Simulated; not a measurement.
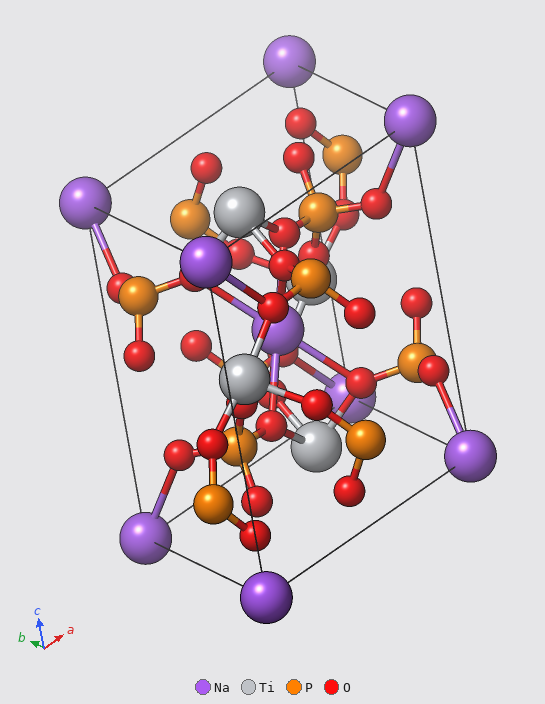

We look at a ball-and-stick model of the crystal slightly off an axis. Lines trace the edges of the unit cell.

Lattice: a = 8.485 Å, b = 8.485 Å, c = 8.764 Å, α = 61.04°, β = 61.04°, γ = 60.00°.

Pairs joined by sticks: Na–O up to 3.02 Å, O–P up to 2.01 Å, O–Ti up to 2.45 Å (cut-off distances).

The composition is NaTi2P3O12.

State the lattice type.

Rhombohedral (trigonal R) lattice; the crystal system is trigonal.

What are the neighbours of P?

Four O in a tetrahedral arrangement at about 1.5 Å.

What surrounds each Na atom?

Six O at about 2.5 Å.

Origin of the cell: a structure as deposited in the Crystallography Open Database. Earlier steps of the study may have refined or changed the cell and positions. A calculation with the program used it as input.

At this level of theory the cell isn't at rest (compressed, at 9 GPa and force components up to 2.1 eV/Å), so its distances can differ from those at equilibrium, the more so the softer the solid.

Cost: the run behind this (36 atoms in its input) needed 81 s of wall time on one thread of Intel Xeon Platinum 8375C (Ice Lake). The host was shared with other jobs. The program was a development build.
